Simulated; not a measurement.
# A series of single points on Al

System: Al (C222₁, 4 atoms in the cell).
Method: DFT PBE+D3(BJ), scalar-relativistic, plane waves, PAW, PAW set soft_1, no spin polarisation.

The 6 runs differ only in the geometry, by a shift of atoms along one path in a fixed cell. The shift s is measured from run 4: Al1 moves along the Cartesian direction (−1.00, 0.00, 0.00), and Al3 with it in fixed proportion. The structure derives from a Materials Project entry.

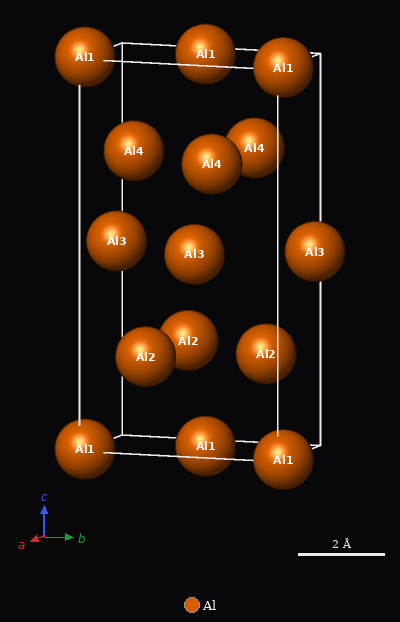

Figure 1. The structure of run 4 (spheres-only view of the cell 2 times as large as that of the calculation, set on its symmetry axes, seen slightly off an axis; atoms are numbered from 1 in the order of the input). An atom can appear more than once, as a periodic image.

**Input of run 4**
```yaml
crystal:
  lattice:
    - [2.851854081, 0.0, 0.0]
    - [-1.4259270405, 2.469778082, 0.0]
    - [0.0, 0.0, 9.2410470711]
  atoms:
    - { symbol: Al, position: [-0.1294048887, 0.0, 0.0] }
    - { symbol: Al, position: [0.3333333333, 0.6666666667, 0.25] }
    - { symbol: Al, position: [0.1294048887, 0.0, 0.5] }
    - { symbol: Al, position: [0.6666666667, 0.3333333333, 0.75] }
basis:
  ecutwfc: 420
kpoints:
  mp_grid: { grid: [18, 18, 4] }
hamiltonian:
  xc: pbe
  pseudopotentials: { kind: paw, paw: { folder: soft_1 } }
  dispersion: d3bj
scf:
  occupations: { method: gaussian, width: 0.15 }
output:
  forces: true
  stress: true
  eigenvalues: true
```

Command:
```bash
dft run input.yaml --threads 2 --pin off --max-ram 4096MiB --backend cpu --events-out ev --progress --plain --runs-dir out
```

Run 3 differs from it as follows:
```diff
-    - { symbol: Al, position: [-0.1294048887, 0.0, 0.0] }
+    - { symbol: Al, position: [-0.0862699258, 0.0, 0.0] }
-    - { symbol: Al, position: [0.1294048887, 0.0, 0.5] }
+    - { symbol: Al, position: [0.0862699258, 0.0, 0.5] }
```

**Results, with one run withheld**

| run | shift s of Al1 (Å) | free energy per atom, from the lowest run given (meV) | pressure (GPa) | force along the path (eV/Å) |
| --- | --- | --- | --- | --- |
| 1 | −0.3690 | 0.00 | −2.15 | 0.000 |
| 2 | −0.2460 | 2.91 | −2.02 | −0.190 |
| 3 | −0.1230 | ? | ? | ? |
| 4 | 0.0000 | 27.14 | −1.01 | −0.607 |
| 5 | 0.1230 | 49.17 | −0.17 | −0.824 |
| 6 | 0.2460 | 77.54 | 0.82 | −1.015 |

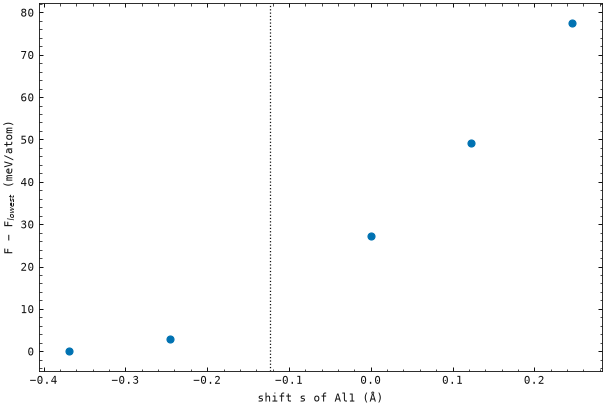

Figure 2. Free energy per atom of the runs given; the dotted line marks run 3.

What should run 3 give?

A cubic polynomial in the coordinate, fitted to the 5 runs given, misses them by at most 0.09 meV per atom. With x = s + 0.0492, it reads F = 20.323 + 129.98 x + 212.43 x² + 14.172 x³ (meV per atom). At run 3 it gives 11.88 meV per atom, and the run itself gives 11.81. The slope of the fit gives a force −dF/ds of −0.395 eV/Å along the path (summed over the atoms that move), and the printed forces give −0.392 eV/Å. The fit has its minimum at s = −0.3651 Å.

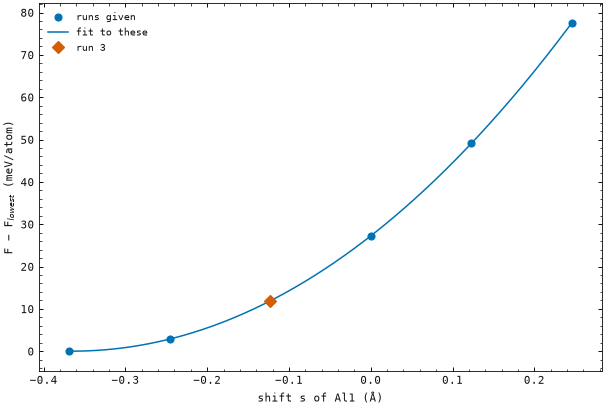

Figure 3. The fit and the withheld run.

**Output, shortened to warnings, some set-up lines, iterations and results (run 3)**
```
Basis set: ecut = 420 eV, 1267 PW (Γ), exchange–correlation on 40×40×128 points (8 copies of the dense FFT grid, shifted against one another)
Symmetry: 4 space group operations
k-points: 273 of 1296 (time reversal used)
Initial density: superposition of atomic densities (chi_scale 0.1, normalization cell)
[...]
SCF iter   1: F=—  HF=-2151.422726 eV  |F-HF|=—  |Δ(HF+E_count)|=         —  Δρ=2.28e-2  dr2=3.57e-1  ethr=3.10e-3  ⟨swp⟩=6.5  Hψ=48175  notcnv=0  defer=12
SCF iter   2: F=—  HF=-2151.363885 eV  |F-HF|=—  |Δ(HF+E_count)|=   5.88e-2  Δρ=1.51e-2  dr2=1.58e-1  ethr=2.97e-3  ⟨swp⟩=1.0  Hψ=6010  notcnv=0  defer=28
SCF iter   3: F=—  HF=-2151.283920 eV  |F-HF|=—  |Δ(HF+E_count)|=   8.00e-2  Δρ=3.06e-4  dr2=3.78e-5  ethr=1.31e-3  ⟨swp⟩=1.1  Hψ=3303  notcnv=0  defer=107
SCF iter   4: F=—  HF=-2151.283642 eV  |F-HF|=—  |Δ(HF+E_count)|=   2.78e-4  Δρ=9.21e-5  dr2=1.26e-5  ethr=3.15e-7  ⟨swp⟩=2.0  Hψ=4940  notcnv=0  defer=107
SCF iter   5: F=—  HF=-2151.283651 eV  |F-HF|=—  |Δ(HF+E_count)|=   8.86e-6  Δρ=3.76e-5  dr2=3.97e-6  ethr=1.05e-7  ⟨swp⟩=2.0  Hψ=4414  notcnv=0  defer=107
SCF iter   6: F=-2151.283650 eV  HF=-2151.283650 eV  |F-HF|=2.51e-9  |Δ(HF+E_count)|=   1.11e-6  Δρ=4.97e-6  dr2=1.04e-8  ethr=8.33e-10  ⟨swp⟩=6.9  Hψ=19461  notcnv=0
SCF 1 converged in 6 iterations: F = -2151.283650 eV  dr2 = 1.04e-8
SCF converged after 6 iterations
Free energy (F): -2151.283650 eV
Harris-Foulkes:  -2151.283650 eV  (|F-HF|=2.51e-9)
Internal energy: -2151.266612 eV  (E = F + TS)
E sigma→0 (E₀):  -2151.275131 eV
Entropy (-TS):   -0.017038 eV (-4.260 meV/atom)
Fermi energy:    8.055572 eV
--- Per-component energies (eV) ---
  E_band       = 43.434943
  E_kinetic    = 90.863982
  E_local      = 42.646033  (includes V_loc(G=0)·N_el)
  E_nonlocal   = 40.323292
  E_hartree    = 0.428843
  E_xc         = -151.126531
  E_vxc        = -117.157584  (∫ρ·V_xc dr)
  E_paw        = -1877.758806  (= ΣΔE_a)
  E_vpaw       = -14.098474  (= ΣTr[D̂ρ^β])
  E_aug_tail   = -0.000008  (compensation charges beyond the density's cutoff)
  E_ewald      = -295.278140
  E_disp       = -1.365277  (pairwise vdW)
  E_smearing   = -0.017038  (= −TS)
  E_closure    = -0.000000  (closes the sum)
  Σ components = -2151.283650   (vs F -2151.283650, Δ=0.00e0)
--- Forces (eV/Å), atoms counted from 1 ---
  atom   1  Al     0.19579035     0.00000000     0.00000000
  atom   2  Al     0.00000000    -0.07919054     0.00000000
  atom   3  Al    -0.19579035     0.00000000     0.00000000
  atom   4  Al     0.00000000     0.07919054     0.00000000
  max |Σ_I F_I| component: 2.78e-17 eV/Å
--- Stress (GPa, compression-positive) ---
       -2.451681       0.000000       0.000000
        0.000000      -2.401006       0.000000
        0.000000       0.000000      -0.045281
  P = ⅓ Tr σ = -1.6327 GPa (-16.327 kbar)
```

Cost: 6 timed runs behind this (PBE+D3(BJ) single point; inputs of 4 atoms) took 5.6 to 23 s of wall time each (median 23 s), on 2 threads of Arm Neoverse N1. The hosts were shared, so the times are rough. The program was a development build.
